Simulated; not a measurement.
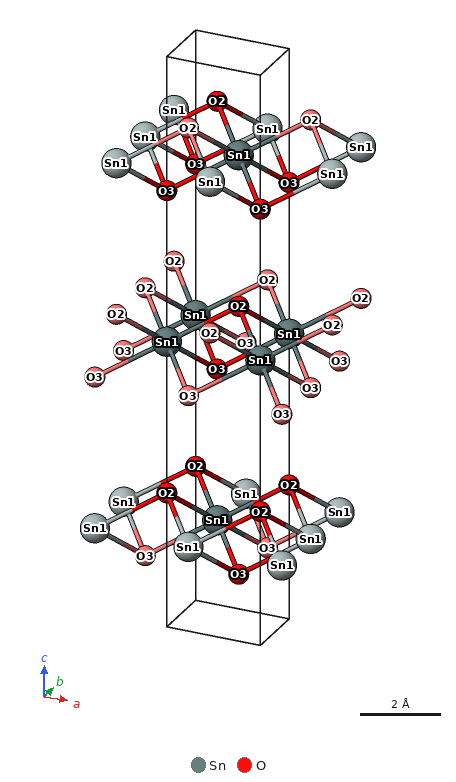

Fig. 1: The structure as given in the input (ball-and-stick view of the cell 3 times as large as that of the calculation, set on its symmetry axes, seen slightly off an axis; neighbours outside the cell are drawn fainter; atoms are numbered from 1 in the order of the input).

# Mending a single-point calculation on SnO₂

System: SnO₂ (R-3m, 3 atoms in the cell).
Method of run A: DFT, PBE, plane waves, PAW, PAW set soft_1.

The structure derives from a Materials Project entry. Text and figures count atoms from 1; the logs count them from 0 in places.

### Input file, run A
```yaml
crystal:
  lattice:
    - [1.616766072, 0.9334403269, 4.9182553763]
    - [-1.616766072, 0.9334403269, 4.9182553763]
    - [0.0, -1.8668806537, 4.9182553763]
  atoms:
    - { symbol: sn, position: [0.5, 0.5, 0.5] }
    - { symbol: O, position: [0.2348826742, 0.2348826742, 0.2348826742] }
    - { symbol: O, position: [0.7651173258, 0.7651173258, 0.7651173258] }
basis:
  ecutwfc: 520.0
kpoints:
  mp_grid: { grid: [12, 12, 12] }
hamiltonian:
  xc: pbe
  pseudopotentials: { kind: paw, paw: { folder: soft_1 } }
scf:
  occupations: { method: gaussian, width: 0.05 }
  max_iter: 60
output:
  forces: true
  eigenvalues: true
  stress: true
```

Command:
```bash
dft run input.yaml --threads 1 --pin off --max-ram 2048MiB --backend cpu --events-out ev --progress --plain --runs-dir out
```

Hardware: 1 thread of Arm Neoverse V1, 24 GiB of memory available, shared host.

### Output (run A)
```
Error: YAML parse error: error: line 7 column 17: `sn` is not an element symbol (H … Og, case-exact)
 --> <input>:7:17
  |
5 |     - [0.0, -1.8668806537, 4.9182553763]
6 |   atoms:
7 |     - { symbol: sn, position: [0.5, 0.5, 0.5] }
  |                 ^ `sn` is not an element symbol (H … Og, case-exact)
8 |     - { symbol: O, position: [0.2348826742, 0.2348826742, 0.2348826742] }
9 |     - { symbol: O, position: [0.7651173258, 0.7651173258, 0.7651173258] }
  |
```

### Diagnose this run and give a change of the input that cures it.

The input was spoiled on purpose: an unknown element (`crystal.atoms[0].symbol`). The program refused the input: “YAML parse error: error: line 7 column 17: `sn` is not an element symbol (H … Og, case-exact) --> <input>:7:17 | 5 | - [0.0, -1.8668806537, 4.9182553763] 6 | atoms: 7 | - { symbol: sn, position: [0.5, 0.5, 0.5] } | ^ `sn` is not an element symbol (H … Og, case-exact) 8 | - { symbol: O, position: [0.2348826742, …”

A run of the same system that converges differs from this input as follows (lines with − go, lines with + come):
```diff
-    - { symbol: sn, position: [0.5, 0.5, 0.5] }
+    - { symbol: Sn, position: [0.5, 0.5, 0.5] }
-  max_iter: 60
```

### Output, shortened to warnings, some set-up lines, iterations and results (run B)
```
Basis set: ecut = 520 eV, 1183 PW (Γ), FFT grids on a1−a3, a2−a3, a3, exchange–correlation on 50×50×80 points (8 copies of the dense FFT grid, shifted against one another)
Symmetry: 12 space group operations
k-points: 189 of 1728
Initial density: superposition of atomic densities (chi_scale 0.1, normalization cell, long waves kept (reshape's long-wave potential 0.11 eV rms))
[...]
SCF iter   1: F=—  HF=-7158.980499 eV  |F-HF|=—  |Δ(HF+E_count)|=         —  Δρ=6.14e-2  dr2=1.41e0  ethr=3.10e-3  ⟨swp⟩=6.2  Hψ=18980  notcnv=0
SCF iter   2: F=—  HF=-7158.650385 eV  |F-HF|=—  |Δ(HF+E_count)|=   3.30e-1  Δρ=3.20e-2  dr2=1.92e-1  ethr=3.10e-3  ⟨swp⟩=3.2  Hψ=7999  notcnv=0
SCF iter   3: F=—  HF=-7158.642618 eV  |F-HF|=—  |Δ(HF+E_count)|=   7.77e-3  Δρ=1.20e-2  dr2=6.32e-2  ethr=7.40e-4  ⟨swp⟩=2.2  Hψ=5337  notcnv=0
SCF iter   4: F=—  HF=-7158.636617 eV  |F-HF|=—  |Δ(HF+E_count)|=   6.00e-3  Δρ=3.73e-3  dr2=2.64e-3  ethr=2.43e-4  ⟨swp⟩=2.2  Hψ=5822  notcnv=0
SCF iter   5: F=—  HF=-7158.637271 eV  |F-HF|=—  |Δ(HF+E_count)|=   6.54e-4  Δρ=3.97e-4  dr2=2.52e-5  ethr=1.01e-5  ⟨swp⟩=2.2  Hψ=5209  notcnv=0
SCF iter   6: F=—  HF=-7158.637310 eV  |F-HF|=—  |Δ(HF+E_count)|=   3.93e-5  Δρ=8.49e-5  dr2=9.67e-7  ethr=9.68e-8  ⟨swp⟩=2.1  Hψ=4772  notcnv=0
SCF iter   7: F=-7158.637312 eV  HF=-7158.637312 eV  |F-HF|=2.38e-8  |Δ(HF+E_count)|=   1.52e-6  Δρ=8.41e-6  dr2=1.22e-8  ethr=3.85e-10  ⟨swp⟩=7.7  Hψ=17818  notcnv=0
SCF 1 converged in 7 iterations: F = -7158.637312 eV  dr2 = 1.22e-8
SCF converged after 7 iterations
Free energy (F): -7158.637312 eV
Harris-Foulkes:  -7158.637312 eV  (|F-HF|=2.38e-8)
Internal energy: -7158.637312 eV  (E = F + TS)
E sigma→0 (E₀):  -7158.637312 eV
Fermi energy:    6.774072 eV
--- Per-component energies (eV) ---
  E_band       = -140.718803
  E_kinetic    = 505.426927
  E_local      = -2235.978693  (includes V_loc(G=0)·N_el)
  E_nonlocal   = 249.859818
  E_hartree    = 1008.207463
  E_xc         = -267.643351
  E_vxc        = -261.459091  (∫ρ·V_xc dr)
  E_paw        = -4698.419416  (= ΣΔE_a)
  E_vpaw       = -414.983708  (= ΣTr[D̂ρ^β])
  E_aug_tail   = 0.000487  (compensation charges beyond the density's cutoff)
  E_ewald      = -1720.090547
  E_smearing   = -0.000000  (= −TS)
  E_closure    = 0.000000  (closes the sum)
  Σ components = -7158.637312   (vs F -7158.637312, Δ=0.00e0)
--- Forces (eV/Å), atoms counted from 1 ---
  atom   1  Sn     0.00000000     0.00000000     0.00000000
  atom   2  O      0.00000000     0.00000000     0.00043372
  atom   3  O      0.00000000    -0.00000000    -0.00043372
  max |Σ_I F_I| component: 1.08e-19 eV/Å
--- Stress (GPa, compression-positive) ---
        0.003552       0.000000       0.000000
        0.000000       0.003552      -0.000000
        0.000000      -0.000000       0.001181
  P = ⅓ Tr σ = 0.0028 GPa (0.028 kbar)
```

### The two runs side by side

```csv
quantity,run A,run B
outcome,refused,converged
free energy per atom (eV),–,−2386.2124
gap on the mesh (eV),–,2.02
pressure (GPa),–,0.00
volume per atom (Å³),–,14.84
largest force (eV/Å),–,0.000
SCF iterations,–,7
irreducible k-points,–,189
plane waves at Γ,–,1183
```
